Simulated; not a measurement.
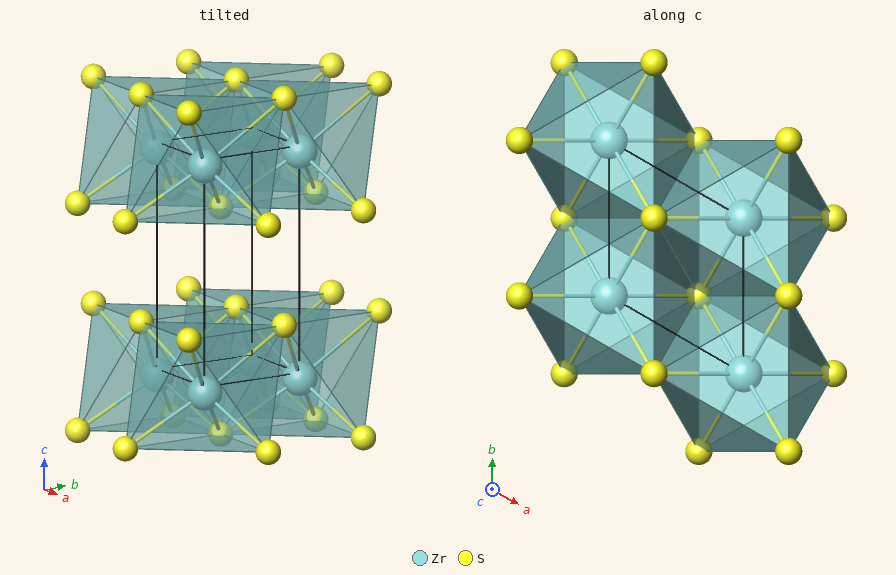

The figure gives a polyhedral picture of the atoms, viewed slightly off an axis and along the c axis. One simulation cell is framed, with atoms on its boundary repeated. Some neighbours outside the box are added.

The run was set up as follows:
```yaml
crystal:
  lattice:
    - [3.6350197006, 0.0, 0.0]
    - [-1.8175098503, 3.148019404, 0.0]
    - [0.0, 0.0, 5.7227454322]
  atoms:
    - { symbol: Zr, position: [0.0, 0.0, -0.0262111956] }
    - { symbol: S, position: [0.3333333333, 0.6666666667, 0.2552453883] }
    - { symbol: S, position: [0.6666666667, 0.3333333333, 0.7447546117] }
basis:
  ecutwfc: 420
kpoints:
  mp_grid: { grid: [12, 12, 6] }
hamiltonian:
  xc: pbe
  dispersion: d3bj
scf:
  occupations: { method: gaussian, width: 0.05 }
output:
  forces: true
  stress: true
  eigenvalues: true
```
Run as:
```sh
dft run input.yaml --threads 2 --pin off --max-ram 5120MiB --backend cpu --events-out ev --progress --plain --runs-dir out
```

Level of theory and settings: DFT PBE+D3(BJ), scalar-relativistic, plane waves, PAW, a 420 eV plane-wave basis, a 12×12×6 grid in reciprocal space, Gaussian smearing of 0.05 eV, no spin polarisation.

### Classify it as metallic or gapped, with the value.

A semiconductor at this level, with a gap of 0.84 eV on the k-mesh (the true edges may lie between mesh points, so the gap can be somewhat smaller).

### How far is the cell from zero pressure?

The computed pressure is 0.6 GPa (compressed: it would expand). The stress isn't hydrostatic: its largest component is 1.2 GPa in size.

Source of the structure: a structure as deposited in the Crystallography Open Database. The cell was then strained or its atoms displaced on purpose. A calculation with the program used it as input.

At this level of theory the cell isn't at rest (force components up to 2.2 eV/Å), so its distances can differ from those at equilibrium, the more so the softer the solid.

Run time: the PBE+D3(BJ) single point behind this (3 atoms in its input) needed 4.7 s (wall time) on 2 threads of AMD EPYC 7R43 (Zen 3), with a peak memory of 0.47 GiB. The host was shared, so the time is rough. The program was a development build.
